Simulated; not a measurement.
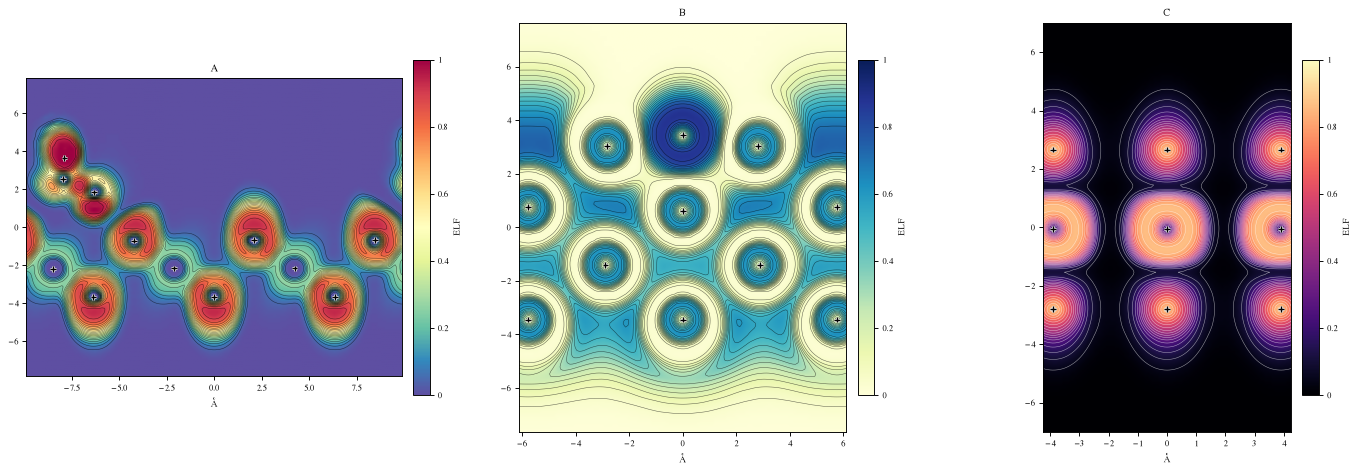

The electron localisation function of 3 systems, each on a plane through atoms (crosses mark nuclei in the plane).

Level of theory: DFT PBE+D3(BJ), scalar-relativistic, plane waves, PAW.

System 1: Sn₉H₆C₂S₁₉O (slab), the (110) plane of the calculation cell, a cut from vacuum to vacuum. 

System 2: Na₈Cl (slab), the (11̄0) plane of the calculation cell, a cut from vacuum to vacuum. 

```
CELL_PARAMETERS angstrom
8.15590 0.00000 0.00000
0.00000 8.15590 0.00000
0.00000 0.00000 24.11692
ATOMIC_POSITIONS crystal
Na 0.25000 0.75000 0.33172
Na 0.25000 0.25000 0.33172
Na 0.75000 0.75000 0.33172
Na 0.75000 0.25000 0.33172
Na 0.50000 0.50000 0.41626
Na 0.50000 0.00000 0.41626
Na 0.00000 0.50000 0.41626
Na 0.00000 0.00000 0.41626
Na 0.74959 0.24986 0.50011
Na 0.74977 0.75003 0.50561
Na 0.25029 0.25001 0.50011
Na 0.25026 0.74995 0.50562
Na 0.00078 0.01143 0.60031
Na 0.99979 0.48939 0.60013
Na 0.49978 0.00987 0.59997
Na 0.49992 0.48939 0.60005
Cl 0.74879 0.25011 0.61722
Cl 0.25015 0.24957 0.61723
```

System 3: AgCl (slab), the (100) plane of the calculation cell, a cut from vacuum to vacuum. 

```xyz
24
Lattice="7.7932 0.0000 0.0000 0.0000 7.7932 0.0000 0.0000 0.0000 21.5107" Properties=species:S:1:pos:R:3 pbc="T T T"
Ag    3.8966    3.8966    8.0000
Ag    3.8966    0.0000    8.0000
Ag    0.0000    3.8966    8.0000
Ag    0.0000    0.0000    8.0000
Cl    1.9483    1.9483    8.0000
Cl    1.9483    5.8449    8.0000
Cl    5.8449    1.9483    8.0000
Cl    5.8449    5.8449    8.0000
Ag    5.8449    5.8449   10.7947
Ag    5.8449    1.9483   10.7947
Ag    1.9483    5.8449   10.7947
Ag    1.9483    1.9483   10.7947
Cl    3.8966    3.8966   10.7452
Cl    3.8966    0.0000   10.7452
Cl    0.0000    3.8966   10.7452
Cl    0.0000    0.0000   10.7452
Ag    0.0000    0.0000   13.4702
Ag    0.0000    3.8966   13.4702
Ag    3.8966    0.0000   13.4702
Ag    3.8966    3.8966   13.4702
Cl    5.8449    5.8449   13.6113
Cl    5.8449    1.9483   13.6113
Cl    1.9483    5.8449   13.6113
Cl    1.9483    1.9483   13.6113
```

Which map belongs to which system?

Panel A is system 1, Sn₉H₆C₂S₁₉O: the plane holds S, Sn, C and H. C–H (1.10 Å): the ELF climbs to about 1 towards the hydrogen, as it does in any bond to H: a covalent bond by its length. Panel B is system 2, Na₈Cl: the plane holds Na and Cl. Na–Cl (2.82 Å): the ELF peaks at about 0.85 in the valence shell of Cl, 0.8 Å from its nucleus, and falls to about 0 next to Na: an ionic contact with no shared pair. Panel C is system 3, AgCl: the plane holds Ag and Cl. Ag–Cl (2.72 Å): the ELF peaks at about 0.85 in the valence shell of Cl, 0.7 Å from its nucleus, and drops to about 0.10 between the two atoms; no shared electron pair shows on this line.

Run times: 3 timed runs behind this (PBE+D3(BJ) relaxation; inputs of 18 to 37 atoms) took 25 s to 11 min of wall time each, on 4 threads of AMD EPYC 9R45 (Zen 5) or Intel Xeon Platinum 8488C (Sapphire Rapids). Launch command: `dft run input.yaml --threads 4 --pin off --max-ram 12288MiB --backend cpu --events-out ev --progress --plain --runs-dir out`. The hosts were shared, so the times are rough. The program was a development build.
